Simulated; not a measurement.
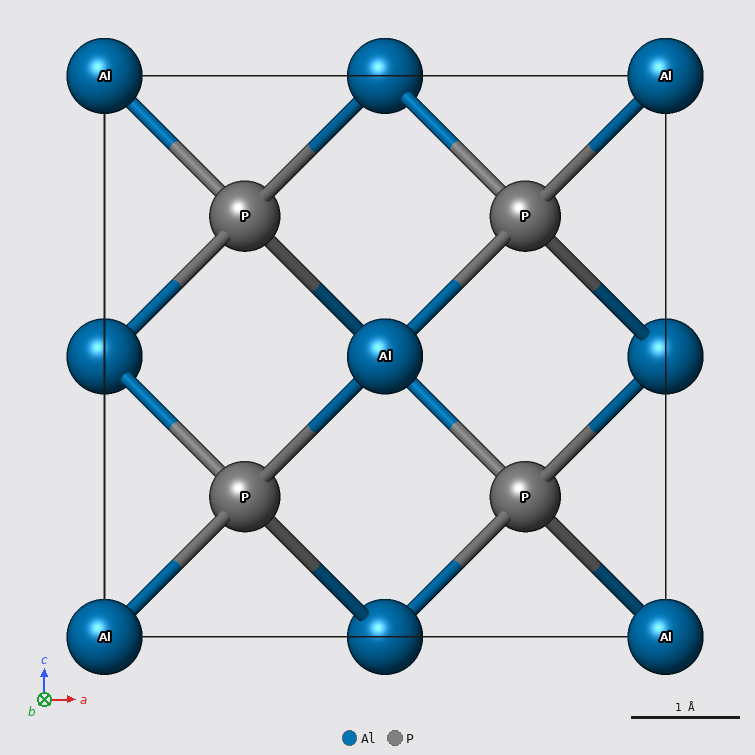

Structure drawing (ball-and-stick), viewed along the b axis. Atoms at the boundary of the conventional unit cell (the box) are drawn once for each face, edge or corner they touch.

The cell is given by a = 5.20 Å, b = 5.20 Å, c = 5.20 Å, α = 90.00°, β = 90.00°, γ = 90.00°.

The composition is AlP.

**What are the crystal system and the lattice centring?**

Face-centred cubic.

**What is the coordination of P?**

Each P has four Al in a tetrahedral arrangement at about 2.3 Å.

**In how many dimensions do the bonds extend?**

The bonds build a three-dimensional framework.

The structure comes from a structure as deposited in the Crystallography Open Database. The cell was then strained or its atoms displaced on purpose. A calculation with the program used it as input.

Timing: the PBE phonon run behind this took 36 s (wall time) on one thread of Arm Neoverse V2, with a peak memory of 0.45 GiB. The host was shared, so the time is rough. The program was a development build.
